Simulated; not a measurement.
## A point defect in TiO2: an electron-density study

Supercell: a = 6.57 Å, b = 8.86 Å, c = 8.86 Å, α = 95.75°, β = 90.00°, γ = 90.00°.

The calculation used an electronic-structure code, DFT PBE, scalar-relativistic, plane waves, PAW.

Core electrons are frozen (PAW), so the maps are meaningful between the atoms, not at the nuclei.

### 1. The defect

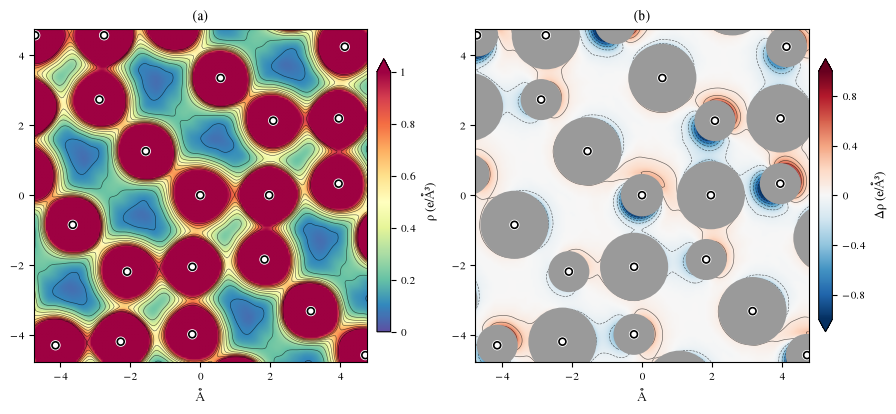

A point defect in TiO2, in a 48-site supercell (relaxed): (a) valence pseudo-density and (b) its difference from the perfect crystal, on a plane through the defect site (centre) and two of its neighbours; periodic copies of the defect may show near the edges. Circles mark nuclei; grey discs cover the cores in (b).

Host space group Imma; k mesh 2×2×2, Gaussian smearing of 0.05 eV; spin-polarised. The host cell comes from a database of computed structures, not from a measurement. Periodic copies of the defect are only 6.6 Å apart, so its states may overlap. The defect started at one place with small seeded moments; other sites and spin states weren't tried.

> Which defect is it: interstitial H, N on an oxygen site or a titanium vacancy?

N on an oxygen site: the site holds an atom whose density differs from that of its host twins. Counted by group (filled d shells left out), the cell holds 1 valence electron fewer than the perfect one.

### 2. Spin

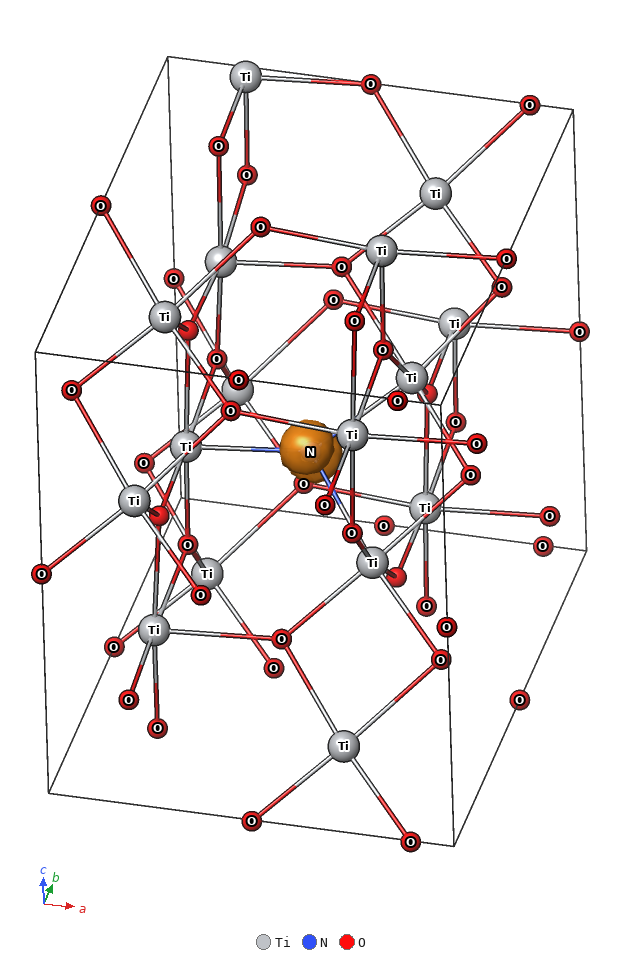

N on an oxygen site in TiO2 (48-site supercell, relaxed). Spin density (up less down): orange surfaces at +0.3, none at −0.3 e/Å³, in the supercell (defect at the centre) seen at an oblique angle.

> What does the spin density show?

The supercell carries 1.0 μB.
- The unpaired spin is localised: about 95 % of it stands above the even share that like atoms far from the site hold, and about 70 % lies on the four atoms within 2.1 Å of the site, out of 48. The largest shares are on the N atom at the site (70 %).
- Shares are sums over atomic cells sized by the Bader volumes, so neighbours' cells catch the tails of the central atom's orbitals, and their own moments can be near zero or opposite.

### 3. States near the Fermi level

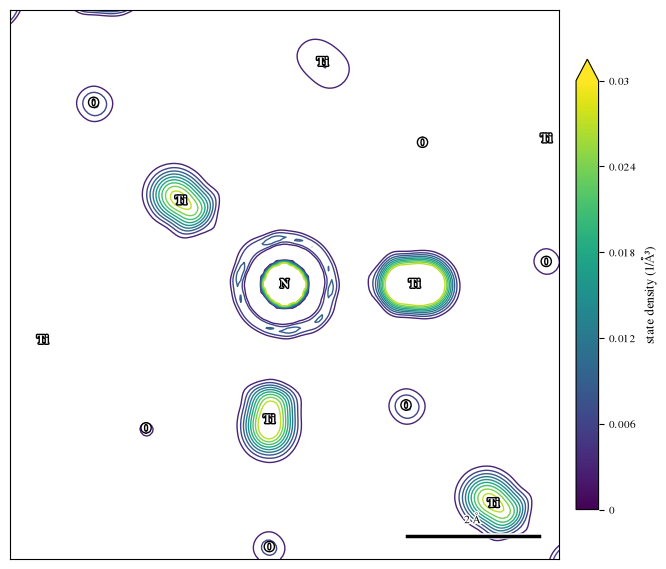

*N on an oxygen site in TiO2 (48-site supercell, relaxed). Density of the Kohn–Sham states between +0.26 and +0.54 eV from the Fermi level (set midway between the highest filled and lowest empty level), scaled to one electron: a map on a plane through the defect site (centre) and two of its neighbours; periodic copies of the defect may show near the edges.*

> Describe this state.

The state is localised: about 85 % of it stands above the even share that like atoms far from the site hold, and about 60 % lies on the four atoms within 2.1 Å of the site, out of 48. The largest shares are on the N atom at the site (50 %) and one Ti atom 2.0 Å from the site (under 10 %). Shares are sums over atomic cells sized by the Bader volumes. Projected on a minimal set of atomic orbitals, a measure other than the cells, its character is N 2p (50 %), O 2p (25 %) and Ti 3d (25 %). The window holds 1 spin-orbital, empty, all of one spin. The perfect supercell's gap on this k mesh is 1.8 eV (semilocal functionals narrow gaps, and a coarse mesh can miss the band edges).

### 4. Changing the charge

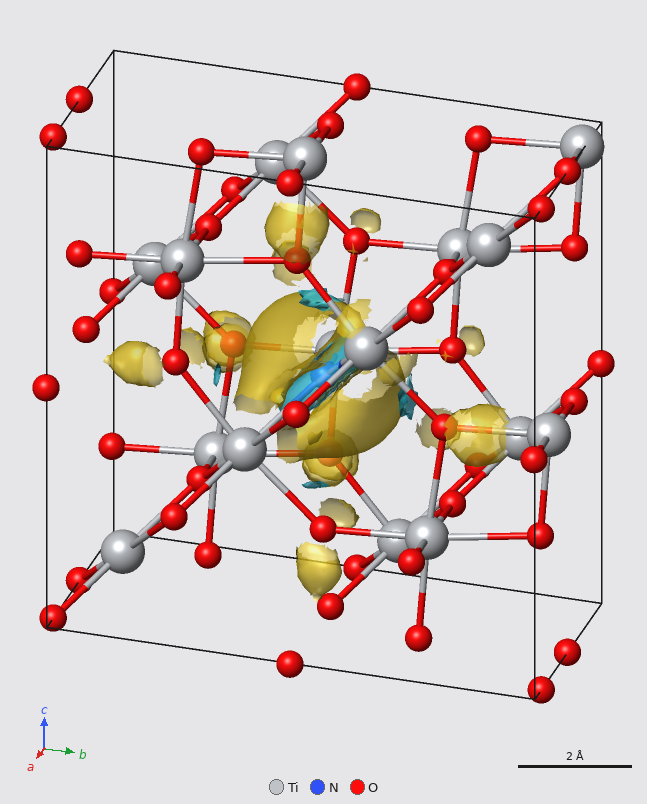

N on an oxygen site in TiO2 (48-site supercell, charge −1 at the neutral defect's positions). Change of density from the neutral defect, for each electron added, positive where density is gained: yellow surfaces at +0.008 and cyan ones at −0.008 1/Å³, in the supercell (defect at the centre) seen slightly off an axis (the regions close to the nuclei are left out). Cores are masked to 1.0 Å (Ti), 0.6 Å (N) and 0.6 Å (O).

Host space group Imma; k mesh 2×2×2, Gaussian smearing of 0.05 eV; spin-polarised; the charge is compensated by a uniform background, with no correction for the cell's size. The host cell comes from a database of computed structures, not from a measurement. Periodic copies of the defect are only 6.6 Å apart, so its states may overlap. The defect started at one place with small seeded moments; other sites and spin states weren't tried.

> Where does the charge come from or go?

The map is the change of the whole density, so it holds the host's screening as well as the carrier: about 25 % of it stands above the even share that like atoms far from the site hold, and about 25 % lies on the four atoms within 2.1 Å of the site, out of 48. The largest shares are on the N atom at the site (20 %). Shares are sums over atomic cells sized by the Bader volumes. The moment goes from 1.0 to 0.0 μB. The moment changes by about one μB, so the electron added is of one spin; this alone doesn't say whether it belongs to the defect or to a host band.

Run times: 110 s (neutral defect), 4.8 s (perfect supercell), 48 s (state densities) and 110 s (charged defect), on 4 threads of AMD EPYC 9R45 (Zen 5) (shared host).
